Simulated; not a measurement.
## Run report: Rh, geometry relaxation

The run: geometry relaxation of Rh (2 atoms in the cell). Method and program: DFT PBE, scalar-relativistic, plane waves, PAW, no spin polarisation.

The structure derives from a Materials Project entry. It belongs to a series of runs on one base structure; here: uniaxial strain along c, a, b and atoms relaxed: +6.0 %. Figures and captions count atoms from 1; the log counts them from 0 in places.

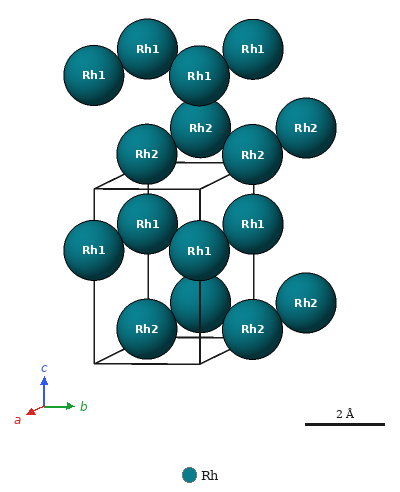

Fig. 1: The structure as given in the input (spheres-only view of the cell of the calculation, repeated 2 × 2 × 2, seen at an oblique angle; atoms are numbered from 1 in the order of the input).

**Key numbers**

- outcome: converged
- space group (tolerance 0.01 Å): P6₃/mmc (194)
- electrons treated: 34
- free energy: −12805.6241 eV
- Fermi energy: 20.958 eV
- gap on the k-point mesh: none (metallic)
- pressure: −5.42 GPa
- final volume: 28.98 Å³
- largest force (length of the vector) at the end: under 0.001 eV/Å
- final cell: a = 2.683 Å, b = 2.683 Å, c = 4.648 Å, α = 90.00°, β = 90.00°, γ = 120.00°
- hardware: 1 thread of Arm Neoverse N1, 90 GiB of memory available, shared host
- wall time: 3.1 min
- peak memory: 0.65 GiB

**Input**
```yaml
crystal:
  lattice:
    - [2.6839172866, 0.0, 0.0]
    - [-1.3419586433, 2.3243405518, 0.0]
    - [0.0, 0.0, 4.647933258]
  atoms:
    - { symbol: Rh, position: [0.6666666706, 0.3333333294, 0.75] }
    - { symbol: Rh, position: [0.3333333294, 0.6666666706, 0.25] }
basis:
  ecutwfc: 420
kpoints:
  mp_grid: { grid: [21, 21, 12] }
hamiltonian:
  xc: pbe
scf:
  occupations: { method: gaussian, width: 0.1 }
output:
  forces: true
  stress: true
  eigenvalues: true
  write_density: true
  write_potential: true
  elf: true
  volumetric_format: npy
relax:
  adjacent_minimum: "off"
  f_tol: 0.008
  max_steps: 40
  cell: { stress_tol: 0.015, fix: [c, angles] }
```

Run as:
```bash
dft run input.yaml --threads 1 --pin off --max-ram 1331MiB --backend cpu --events-out ev --progress --plain --runs-dir out
```

**Log**
```
Warning: crystal.symmetry: narrowed to the stabiliser of the fixed cell quantities (relax.cell.fix) — unitary ops 24 → 8. The narrowing is safe, since a smaller group never makes results wrong: the run goes on under it, on as many k-points as the starting group would need, or more. Excluded: 16 operations that would move a fixed cell quantity at a test strain (relax.cell.fix fixes c, alpha, beta, gamma). The cell can leave their symmetry as it relaxes.
Engine: dft, aarch64-unknown-linux-gnu
Pseudopotentials: kind: paw
Pseudopotential: Rh, paw, valence charge 17, recommended cutoff 420 eV (normal), Rh.paw
Functional definition: PBE
  parameter kappa = 0.804
  parameter beta = 0.06672455060314922
  exchange = pbe_x(kappa = kappa, mu = beta*pi^2/3)
  correlation = pbe_c(beta = beta)
Crystal: 2 atoms, lattice volume = 28.995 Å³
Basis set: ecut = 420 eV, 549 PW (Γ), exchange–correlation on 36×36×64 points (8 copies of the dense FFT grid, shifted against one another)
Bands: 21, of which v1, the nominal top of the filled ones, is band 17 counted from 1 (16 counted from 0)
Symmetry: 8 space group operations
k-points: 847 of 5292
Non-local potential: Rh, projectors of the file, l = 0: 3, l = 1: 2, l = 2: 2, l = 3: 1
PAW form: soft (Blöchl's): semilocal exchange-correlation on the pseudo side does not see the compensation charge
PAW one-centre angular grid: Rh, 590 points (default); XC on 64 Gauss nodes
Initial density: superposition of atomic densities (neutral atoms: chi_scale 0, normalization atom), corrected by the library's trained network
Initial wavefunctions: pseudopotential atomic-orbital guess
Functional: x = pbe(κ = 0.804, μ = 0.2195149727645171), c = pbe(β = 0.06672455060314922)
SCF iter   1: F=—  HF=-12805.621618 eV  |F-HF|=—  |Δ(HF+E_count)|=         —  Δρ=6.80e-3  dr2=2.22e-3  ethr=1.77e-3  ⟨swp⟩=4.8  Hψ=68230  notcnv=0
preconditioner: auto → Kerker (q_TF=auto, 2.802 Å⁻¹)  [metal: Δε(μ)=0.001 eV  Ē_g=7.095 eV  σ=0.100 eV  W_gap=0.01  n_scr=10 (ndim 8)  ℏωp=29.3 eV  f_vac=0.000  D(μ)=3.49/eV (n_scr^D=36)]
SCF iter   2: F=—  HF=-12805.623700 eV  |F-HF|=—  |Δ(HF+E_count)|=   2.08e-3  Δρ=3.70e-3  dr2=7.13e-4  ethr=6.54e-6  ⟨swp⟩=2.0  Hψ=31975  notcnv=0
SCF iter   3: F=—  HF=-12805.624127 eV  |F-HF|=—  |Δ(HF+E_count)|=   4.28e-4  Δρ=3.79e-4  dr2=1.46e-5  ethr=2.10e-6  ⟨swp⟩=2.2  Hψ=23971  notcnv=0
SCF iter   4: F=—  HF=-12805.624123 eV  |F-HF|=—  |Δ(HF+E_count)|=   4.05e-6  Δρ=1.16e-4  dr2=1.22e-6  ethr=4.28e-8  ⟨swp⟩=2.4  Hψ=28892  notcnv=0
iter 5 did not close the SCF: its close was put off for the readings that it lacked (scf_convergence_deferred on its scf_iter line)
SCF iter   5: F=-12805.624125 eV  HF=-12805.624125 eV  |F-HF|=4.76e-9  |Δ(HF+E_count)|=   1.22e-6  Δρ=1.84e-5  dr2=4.73e-8  ethr=3.60e-9  ⟨swp⟩=2.1  Hψ=24360  notcnv=0
SCF iter   6: F=-12805.624125 eV  HF=-12805.624125 eV  |F-HF|=3.71e-10  |Δ(HF+E_count)|=   1.48e-8  Δρ=4.96e-6  dr2=2.43e-9  ethr=1.39e-10  ⟨swp⟩=5.5  Hψ=108220  notcnv=0
SCF 1 converged in 6 iterations: F = -12805.624125 eV  dr2 = 2.43e-9
  greatest PAW one-centre occupation: 1.000 electrons in one spin orbital (limit 2), on the Rh atom at site 1 (counted from 0), in its partial waves of l = 0
relax step   1: F+E_penalty+E_count = -12805.62412466 eV  Δ(F+E_penalty+E_count) = +0.000e0 eV  max|allowed force component| = 1.720e-8 eV/Å  Δτ_max = 0.0000 Å  P = -5.556 GPa  Ω = 28.995 Å³  fix = [c, alpha, beta, gamma]  reactions: c -16.328 GPa; gamma +0.000 GPa/rad  (6 SCF iters, dr2 threshold 1.00e-7 eV, accepted)
Crystal: 2 atoms, lattice volume = 28.968 Å³
Initial density: handed on by an earlier stage of this run
Initial wavefunctions: those handed on with the density
iter 1 solved again at ethr=1.03e-8 eV; its pass at ethr=3.10e-3 eV (dr2=3.51e-6 eV) is discarded
SCF iter   1: F=—  HF=-12805.624158 eV  |F-HF|=—  |Δ(HF+E_count)|=         —  Δρ=1.39e-4  dr2=2.71e-6  ethr=1.03e-8  ⟨swp⟩=2.1  Hψ=87645  notcnv=0
preconditioner: auto → Kerker (q_TF=auto, 2.802 Å⁻¹)  [metal: Δε(μ)=0.002 eV  Ē_g=7.103 eV  σ=0.100 eV  W_gap=0.01  n_scr=10 (ndim 8)  ℏωp=29.3 eV  f_vac=0.000  D(μ)=3.49/eV (n_scr^D=36)]
SCF iter   2: F=—  HF=-12805.624147 eV  |F-HF|=—  |Δ(HF+E_count)|=   1.09e-5  Δρ=6.65e-5  dr2=6.32e-7  ethr=7.96e-9  ⟨swp⟩=1.6  Hψ=22395  notcnv=0
iter 3 did not close the SCF: its close was put off for the readings that it lacked (scf_convergence_deferred on its scf_iter line)
SCF iter   3: F=-12805.624147 eV  HF=-12805.624147 eV  |F-HF|=3.03e-9  |Δ(HF+E_count)|=   1.07e-7  Δρ=1.22e-5  dr2=2.49e-8  ethr=1.86e-9  ⟨swp⟩=2.3  Hψ=24262  notcnv=0
iter 4 did not close the SCF: its close was put off for the readings that it lacked (scf_convergence_deferred on its scf_iter line)
SCF iter   4: F=-12805.624147 eV  HF=-12805.624147 eV  |F-HF|=1.46e-11  |Δ(HF+E_count)|=  3.27e-11  Δρ=2.73e-6  dr2=8.59e-10  ethr=7.33e-11  ⟨swp⟩=2.2  Hψ=23970  notcnv=0
iter 5 did not close the SCF: its close was put off for the readings that it lacked (scf_convergence_deferred on its scf_iter line)
SCF iter   5: F=-12805.624147 eV  HF=-12805.624147 eV  |F-HF|=1.82e-11  |Δ(HF+E_count)|=  4.37e-11  Δρ=9.06e-7  dr2=1.25e-10  ethr=2.53e-12  ⟨swp⟩=2.3  Hψ=30765  notcnv=0
SCF iter   6: F=-12805.624147 eV  HF=-12805.624147 eV  |F-HF|=1.82e-12  |Δ(HF+E_count)|=  2.18e-11  Δρ=2.72e-7  dr2=8.58e-12  ethr=1.00e-12  ⟨swp⟩=4.1  Hψ=82374  notcnv=0
SCF 2 converged in 6 iterations: F = -12805.624147 eV  dr2 = 8.58e-12
relax step   2: F+E_penalty+E_count = -12805.62414680 eV  Δ(F+E_penalty+E_count) = -2.214e-5 eV  max|allowed force component| = 2.423e-8 eV/Å  Δτ_max = 0.0000 Å  P = -5.326 GPa  Ω = 28.968 Å³  energy of the carried Pulay correction = +1.779e-5 eV  fix = [c, alpha, beta, gamma]  reactions: c -16.219 GPa; gamma -0.000 GPa/rad  (6 SCF iters, dr2 threshold 7.22e-8 eV, accepted)
Crystal: 2 atoms, lattice volume = 28.979 Å³
iter 1 solved again at ethr=1.65e-9 eV; its pass at ethr=3.10e-3 eV (dr2=5.63e-7 eV) is discarded
SCF iter   1: F=—  HF=-12805.624154 eV  |F-HF|=—  |Δ(HF+E_count)|=         —  Δρ=5.52e-5  dr2=4.33e-7  ethr=1.65e-9  ⟨swp⟩=2.1  Hψ=87656  notcnv=0
preconditioner: auto → Kerker (q_TF=auto, 2.802 Å⁻¹)  [metal: Δε(μ)=0.002 eV  Ē_g=7.100 eV  σ=0.100 eV  W_gap=0.01  n_scr=10 (ndim 8)  ℏωp=29.3 eV  f_vac=0.000  D(μ)=3.50/eV (n_scr^D=36)]
SCF iter   2: F=—  HF=-12805.624144 eV  |F-HF|=—  |Δ(HF+E_count)|=   1.06e-5  Δρ=2.74e-5  dr2=1.08e-7  ethr=1.27e-9  ⟨swp⟩=1.8  Hψ=23666  notcnv=0
iter 3 did not close the SCF: its close was put off for the readings that it lacked (scf_convergence_deferred on its scf_iter line)
SCF iter   3: F=-12805.624144 eV  HF=-12805.624144 eV  |F-HF|=3.64e-12  |Δ(HF+E_count)|=   1.81e-8  Δρ=4.53e-6  dr2=3.09e-9  ethr=3.19e-10  ⟨swp⟩=2.3  Hψ=24196  notcnv=0
iter 4 did not close the SCF: its close was put off for the readings that it lacked (scf_convergence_deferred on its scf_iter line)
SCF iter   4: F=-12805.624144 eV  HF=-12805.624144 eV  |F-HF|=1.09e-11  |Δ(HF+E_count)|=  2.13e-10  Δρ=8.84e-7  dr2=1.15e-10  ethr=9.08e-12  ⟨swp⟩=2.2  Hψ=26701  notcnv=0
iter 5 did not close the SCF: its close was put off for the readings that it lacked (scf_convergence_deferred on its scf_iter line)
SCF iter   5: F=-12805.624144 eV  HF=-12805.624144 eV  |F-HF|=3.64e-12  |Δ(HF+E_count)|=  1.46e-11  Δρ=2.44e-7  dr2=1.30e-11  ethr=1.00e-12  ⟨swp⟩=1.0  Hψ=17811  notcnv=0
SCF iter   6: F=-12805.624144 eV  HF=-12805.624144 eV  |F-HF|=7.28e-12  |Δ(HF+E_count)|=  1.82e-12  Δρ=8.21e-8  dr2=7.65e-13  ethr=1.00e-12  ⟨swp⟩=4.0  Hψ=74415  notcnv=0
SCF 3 converged in 6 iterations: F = -12805.624144 eV  dr2 = 7.65e-13
relax step   3: F+E_penalty+E_count = -12805.62414371 eV  Δ(F+E_penalty+E_count) = +3.089e-6 eV  max|allowed force component| = 8.293e-9 eV/Å  Δτ_max = 0.0000 Å  P = -5.421 GPa  Ω = 28.979 Å³  energy of the carried Pulay correction = +1.043e-5 eV  fix = [c, alpha, beta, gamma]  reactions: c -16.264 GPa; gamma -0.000 GPa/rad  (6 SCF iters, accepted)
Initial wavefunctions: pseudopotential atomic-orbital guess (no wavefunctions were taken with the density)
iter 1 solved again at ethr=2.24e-8 eV; its pass at ethr=3.10e-3 eV (dr2=7.60e-6 eV) is discarded
SCF iter   1: F=—  HF=-12805.624142 eV  |F-HF|=—  |Δ(HF+E_count)|=         —  Δρ=2.11e-6  dr2=2.56e-10  ethr=2.24e-8  ⟨swp⟩=3.3  Hψ=121573  notcnv=0
eigensolver tolerance schedule: the retry pair's looser diagonalisation over-reported the residual by 29673.23 of it (diagonalisation noise at 0.27 of the residual, at the tolerance the schedule requests for it); recorded, not acted on — ethr = c·dr2/N_el stays at c = 1.0e-1
SCF iter   2: F=—  HF=-12805.624132 eV  |F-HF|=—  |Δ(HF+E_count)|=   1.07e-5  Δρ=1.26e-6  dr2=1.02e-10  ethr=1.00e-12  ⟨swp⟩=3.1  Hψ=44431  notcnv=0
SCF iter   3: F=—  HF=-12805.624132 eV  |F-HF|=—  |Δ(HF+E_count)|=  9.09e-12  Δρ=6.62e-7  dr2=2.31e-11  ethr=1.00e-12  ⟨swp⟩=1.0  Hψ=17787  notcnv=0
iter 4 did not close the SCF: its close was put off for the readings that it lacked (scf_convergence_deferred on its scf_iter line)
SCF iter   4: F=-12805.624132 eV  HF=-12805.624132 eV  |F-HF|=1.82e-12  |Δ(HF+E_count)|=  1.27e-11  Δρ=7.63e-8  dr2=3.40e-13  ethr=1.00e-12  ⟨swp⟩=1.0  Hψ=17787  notcnv=0
iter 5 did not close the SCF: its close was put off for the readings that it lacked (scf_convergence_deferred on its scf_iter line)
SCF iter   5: F=-12805.624132 eV  HF=-12805.624132 eV  |F-HF|=0.00e0  |Δ(HF+E_count)|=    0.00e0  Δρ=1.66e-8  dr2=4.25e-14  ethr=1.00e-12  ⟨swp⟩=1.0  Hψ=17787  notcnv=0
iter 6 did not close the SCF: its close was put off for the readings that it lacked (scf_convergence_deferred on its scf_iter line)
SCF iter   6: F=-12805.624132 eV  HF=-12805.624132 eV  |F-HF|=1.82e-12  |Δ(HF+E_count)|=  5.46e-12  Δρ=7.63e-9  dr2=7.11e-15  ethr=1.00e-12  ⟨swp⟩=1.0  Hψ=17787  notcnv=0
iter 7 did not close the SCF: its close was put off for the readings that it lacked (scf_convergence_deferred on its scf_iter line)
SCF iter   7: F=-12805.624132 eV  HF=-12805.624132 eV  |F-HF|=3.64e-12  |Δ(HF+E_count)|=  1.82e-12  Δρ=4.27e-9  dr2=1.96e-15  ethr=1.00e-12  ⟨swp⟩=1.0  Hψ=17787  notcnv=0
SCF iter   8: F=-12805.624132 eV  HF=-12805.624132 eV  |F-HF|=0.00e0  |Δ(HF+E_count)|=  3.64e-12  Δρ=1.40e-9  dr2=1.95e-16  ethr=1.00e-12  ⟨swp⟩=1.4  Hψ=39470  notcnv=0
SCF 4 converged in 8 iterations: F = -12805.624132 eV  dr2 = 1.95e-16
relax step   4: F+E_penalty+E_count = -12805.62413181 eV  Δ(F+E_penalty+E_count) = +1.190e-5 eV  max|allowed force component| = 8.257e-9 eV/Å  Δτ_max = 0.0000 Å  P = -5.421 GPa  Ω = 28.979 Å³  fix = [c, alpha, beta, gamma]  reactions: c -16.264 GPa; gamma -0.000 GPa/rad  stress off target by 1.05e-4 GPa on what of the cell is left free  SCF on the basis re-selected at this cell (its energy is not comparable with the rows above)  (8 SCF iters)
```

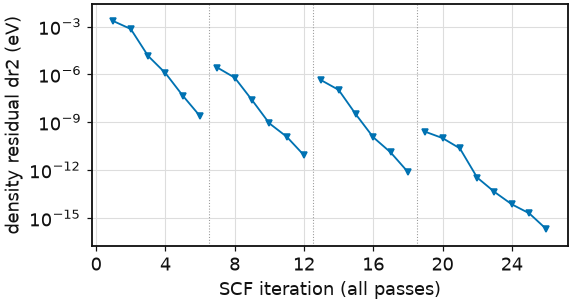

Fig. 2: Convergence of the self-consistent field: density residual dr2 against the SCF iteration. The dotted lines part the SCF passes of the relaxation: geometry steps, rejected trials and re-solves on a re-selected basis. The passes take 6, 6, 6 and 8 iterations.

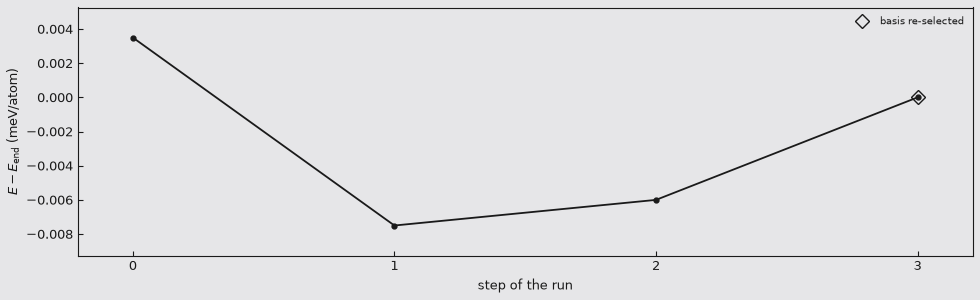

Fig. 3: Progress of the relaxation, step by step (the first geometry is step 0 here and step 1 in the log). The atoms keep their places relative to the cell (all moves are under 0.005 Å). Over 2 geometry steps the energy falls by next to nothing (0.0 meV per atom). All forces vanish by symmetry, so only the cell relaxes. Pressure: −5.56 GPa at the start and −5.42 GPa at the end. A last SCF at the same geometry on a re-selected plane-wave basis shifts the energy by +0.0 meV per atom.

```
basis re-selected at this cell: Δ(F+E_penalty+E_count) = +1.190e-5 eV, ΔP = +0.000 GPa vs the last step (what re-selecting the basis moved, of the pressure what is left beyond the Pulay correction that the steps carried, after the strain that the cell walked since its last selection, with what the two solves' SCF thresholds leave and, on support functions, any second-order correction that the steps lacked; it is no measure of the basis error at this ecutwfc). This SCF's stress stands 1.05e-4 GPa from its target on what of the cell is left free (relax.cell.stress_tol is 1.50e-2 GPa) and its largest allowed force component is 8.26e-9 eV/Å (relax.f_tol is 8.00e-3 eV/Å): within both
SCF converged after 8 iterations
Free energy (F): -12805.624132 eV
Harris-Foulkes:  -12805.624132 eV  (|F-HF|=0.00e0)
Internal energy: -12805.606651 eV  (E = F + TS)
E sigma→0 (E₀):  -12805.615392 eV
Entropy (-TS):   -0.017480 eV (-8.740 meV/atom)
Fermi energy:    20.958065 eV
--- Per-component energies (eV) ---
  E_band       = -213.263711
  E_kinetic    = 1144.135662
  E_local      = -3261.131137  (includes V_loc(G=0)·N_el)
  E_nonlocal   = 709.532249
  E_hartree    = 1146.061387
  E_xc         = -442.745741
  E_vxc        = -555.697238  (∫ρ·V_xc dr)
  E_paw        = -7173.834298  (= ΣΔE_a)
  E_vpaw       = -542.227787  (= ΣTr[D̂ρ^β])
  E_aug_tail   = 0.001766  (compensation charges beyond the density's cutoff)
  E_ewald      = -4927.626540
  E_smearing   = -0.017480  (= −TS)
  E_closure    = 0.000000  (closes the sum)
  Σ components = -12805.624132   (vs F -12805.624132, Δ=0.00e0)
--- Forces (eV/Å), atoms counted from 1 ---
  atom   1  Rh    -0.00000001     0.00000000     0.00000000
  atom   2  Rh     0.00000001    -0.00000000     0.00000000
  max |Σ_I F_I| component: 0.00e0 eV/Å
--- Stress (GPa, compression-positive) ---
        0.000105       0.000000       0.000000
        0.000000       0.000105       0.000000
        0.000000       0.000000     -16.263880
  P = ⅓ Tr σ = -5.4212 GPa (-54.212 kbar)
--- Band table (eV; the first three rows and the last of 847) ---
  k-point 0: bands = ["-57.7804", "-57.7117", "-25.8364", "-25.3632", "-25.3632", "-25.3170", "-25.3031", "-25.3031", "13.3456", "15.1872", "17.6589", "18.2051", "18.2051", "18.5720", "18.5720", "19.6800", "19.6800", "21.1672", "21.1672", "21.1756", "28.1636"]
  k-point 1: bands = ["-57.7792", "-57.7129", "-25.8278", "-25.3622", "-25.3622", "-25.3261", "-25.3041", "-25.3041", "13.4062", "15.1965", "17.6429", "18.1948", "18.1948", "18.5540", "18.5540", "19.7239", "19.7239", "20.9321", "21.1571", "21.1571", "28.4889"]
  k-point 2: bands = ["-57.7758", "-57.7164", "-25.8025", "-25.3592", "-25.3592", "-25.3527", "-25.3072", "-25.3072", "13.5837", "15.2197", "17.6001", "18.1711", "18.1711", "18.5037", "18.5037", "19.8456", "19.8456", "20.3223", "21.1238", "21.1238", "29.3456"]
  k-point 846: bands = ["-57.6695", "-57.6695", "-25.9350", "-25.9350", "-25.4694", "-25.4694", "-25.4602", "-25.4602", "15.3316", "15.3316", "16.4075", "16.4075", "19.6858", "19.6858", "20.7310", "20.7310", "21.7836", "21.7836", "23.6005", "23.6005", "30.1496"]
--- Relaxed structure (3 steps of the walk, 3 accepted, 1 SCFs on fresh bases) ---
  F+E_penalty+E_count = -12805.62413181 eV   max|allowed force component| = 8.257e-9 eV/Å   (the final SCF, on the basis selected at the relaxed cell)
  cell:  # Å, volume = 28.9792 Å³
    - [2.6831667156955903, -1.47594877307796e-20, 0.0]
    - [-1.3415833578477951, 2.32369053838124, 0.0]
    - [0.0, 0.0, 4.647933258]
  atoms:
    - { symbol: Rh, position: [0.6666666670179714, 0.33333333298202855, 0.75] }
    - { symbol: Rh, position: [0.33333333298202855, 0.6666666670179714, 0.24999999999999997] }
```

**Trajectory as extended XYZ (Å, eV, eV/Å), 4 frames, from step=1 to step=4**
```
2
Lattice="2.6839 0.0000 0.0000 -1.3420 2.3243 0.0000 0.0000 0.0000 4.6479" Properties=species:S:1:pos:R:3:forces:R:3 step=1 energy=-12805.62413 pressure_GPa=-5.56
Rh    1.3420    0.7748    3.4859    0.0000   0.0000   0.0000
Rh    0.0000    1.5496    1.1620    0.0000   0.0000   0.0000
2
Lattice="2.6826 0.0000 0.0000 -1.3413 2.3232 0.0000 0.0000 0.0000 4.6479" Properties=species:S:1:pos:R:3:forces:R:3 step=2 energy=-12805.62415 pressure_GPa=-5.33
Rh    1.3413    0.7744    3.4859    0.0000   0.0000   0.0000
Rh    0.0000    1.5488    1.1620    0.0000   0.0000   0.0000
2
Lattice="2.6832 0.0000 0.0000 -1.3416 2.3237 0.0000 0.0000 0.0000 4.6479" Properties=species:S:1:pos:R:3:forces:R:3 step=3 energy=-12805.62414 pressure_GPa=-5.42
Rh    1.3416    0.7746    3.4859    0.0000   0.0000   0.0000
Rh    0.0000    1.5491    1.1620    0.0000   0.0000   0.0000
2
Lattice="2.6832 0.0000 0.0000 -1.3416 2.3237 0.0000 0.0000 0.0000 4.6479" Properties=species:S:1:pos:R:3:forces:R:3 step=4 energy=-12805.62413 pressure_GPa=-5.42
Rh    1.3416    0.7746    3.4859    0.0000   0.0000   0.0000
Rh    0.0000    1.5491    1.1620    0.0000   0.0000   0.0000
```

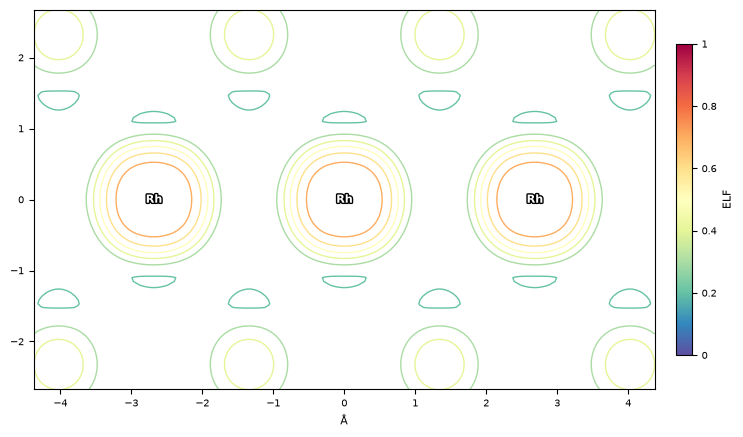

Fig. 4: ELF on the (010) plane of the conventional cell. The plane passes through Rh nuclei. Rh–Rh (2.68 Å): the ELF is about 0.25 at the midpoint (no shared electron pair). The strong features right at Rh lie inside the PAW spheres (semicore, d or f shells) and say nothing about bonding. The plotted fields are those of the smooth pseudo-waves, so they aren't physical inside the PAW spheres.

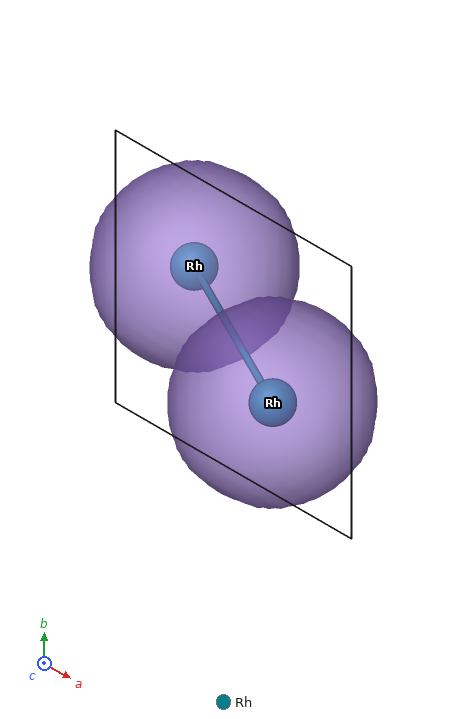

Fig. 5: Isosurface of the valence pseudo-density at 0.6 e/Å³ (purple), seen along the c axis. Sticks mark near contacts. The outline is the cell set on symmetry axes. At this value the density breaks into separate islands; it holds about 80 % of the electrons treated as valence (semicore included). It is pinched off along the Rh–Rh (2.68 Å) and Rh–Rh (2.79 Å) contacts. On the grid the lowest density along these lines, outside the cores, is 0.37 e/Å³ (Rh–Rh, 2.68 Å) and 0.31 e/Å³ (Rh–Rh, 2.79 Å).
